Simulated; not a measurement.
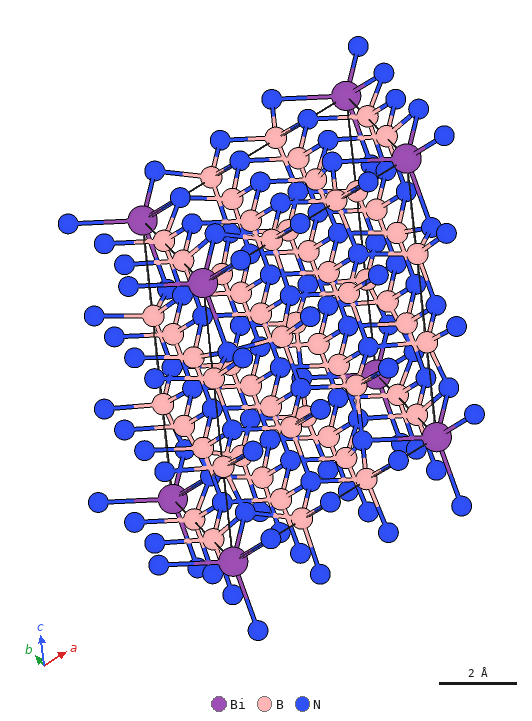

This ball-and-stick model is shown slightly off an axis. The frame is the simulation cell; atoms at its boundary are shown with their periodic copies. A few atoms beyond the faces are included.

Cell parameters: a = 7.692 Å, b = 7.692 Å, c = 7.692 Å, α = 60.00°, β = 60.00°, γ = 60.00°.

The composition is BiB26N27.

Question: What lattice type does the structure have?

Answer: Face-centred cubic.

Question: What is the coordination of Bi?

Answer: Four N in a tetrahedral arrangement at about 2.0 Å.

Question: Describe the environment of the B atoms.

Answer: Each B has four N in a distorted tetrahedral arrangement at about 1.5 to 1.6 Å.

Question: How do the bonded atoms link up through the crystal?

Answer: The bonds build a three-dimensional framework.

The model was built from a structure listed in the Materials Project, repeated into a supercell with a point defect put in. The atoms were relaxed in a fixed cell with the program, DFT, PBE, plane-wave PAW, scalar-relativistic.

At this level of theory the cell isn't at rest (compressed, at 27 GPa), so its distances can differ from those at equilibrium, the more so the softer the solid.

Timing: the run behind this (54 atoms in its input) took 84 s of wall time on one thread of Intel Xeon 6975P-C (Granite Rapids). The command was `dft run input.yaml --threads 1 --pin off --max-ram 3072MiB --backend cpu --events-out ev --progress --plain --runs-dir out`. The host was shared, and the program was a development build.
